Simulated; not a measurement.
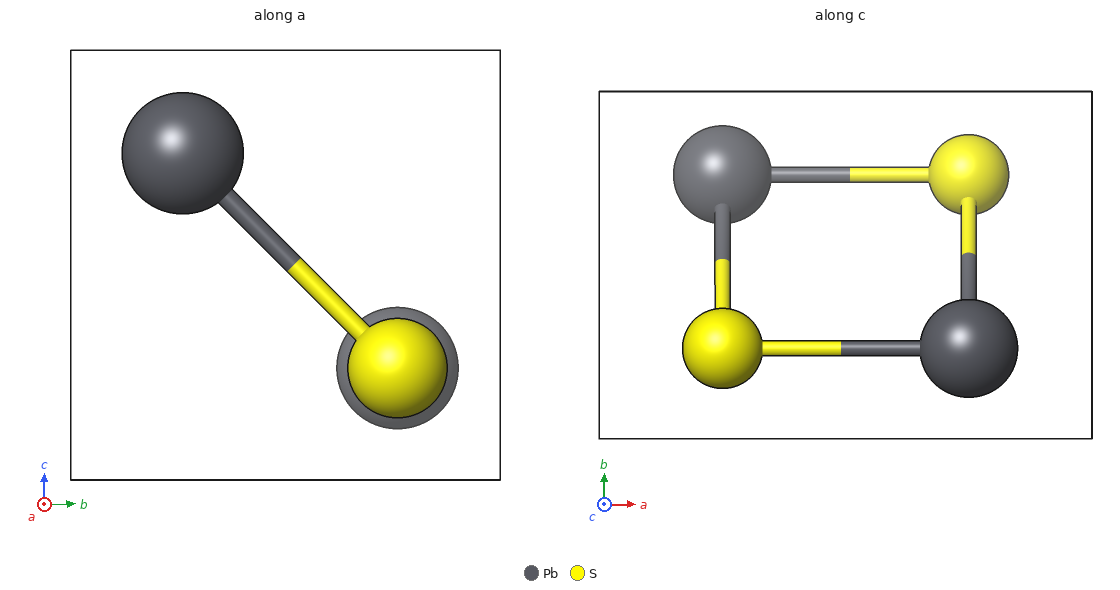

Ball-and-stick representation of a periodic structure, projected along the a axis and along the c axis. Lines trace the edges of the simulation cell.

The input file of the run:
```yaml
crystal:
  lattice:
    - [5.9555789856, 0.0, 0.0]
    - [0.0, 2.9685400393, 2.968540063]
    - [0.0, -2.9685400393, 2.968540063]
  atoms:
    - { symbol: Pb, position: [0.7498944079, 0.2605182553, 0.7605182553] }
    - { symbol: Pb, position: [0.2501055921, 0.7605182553, 0.2605182553] }
    - { symbol: S, position: [0.7496622065, 0.7604817447, 0.2604817447] }
    - { symbol: S, position: [0.2503377935, 0.2604817447, 0.7604817447] }
kpoints:
  mp_grid: { grid: [4, 6, 6] }
  band_path:
    path:
      - [0.0, 0.0, 0.0]
      - [0.0, 0.0, 0.5]
      - [0.0, 0.5, 0.500000004]
      - [0.5, 0.0, 0.0]
      - [0.5, 0.0, 0.5]
      - [0.5, 0.5, 0.500000004]
    npoints: 1
hamiltonian:
  xc: lda
scf:
  occupations: { method: fixed }
  n_extra_bands: 5
output:
  forces: true
  stress: true
  eigenvalues: true
  write_density: true
  write_potential: true
  elf: true
  volumetric_format: npy
```
Run as:
```sh
dft run input.yaml --threads 2 --pin off --max-ram 2211MiB --backend cpu --events-out ev --progress --plain --runs-dir out
```

Run with DFT, LDA, plane waves, PAW and these settings: a basis cut at 420 eV, k-grid 4×6×6, no spin polarisation.

### What is the band gap, if any?

A semiconductor at this level, with a gap of 0.25 eV, direct.

### What is the pressure at this volume?

The computed pressure is -2.9 GPa (stretched: it would shrink).

The structure comes from a structure listed in the Materials Project. Earlier steps of the study may have refined or changed the cell and positions. It went into a calculation with the program.

Time and hardware: the LDA single point behind this (4 atoms in its input) needed 4.9 s of wall time on 2 threads of Arm Neoverse V2, with a peak memory of 0.35 GiB. The host was shared, and the program was a development build.
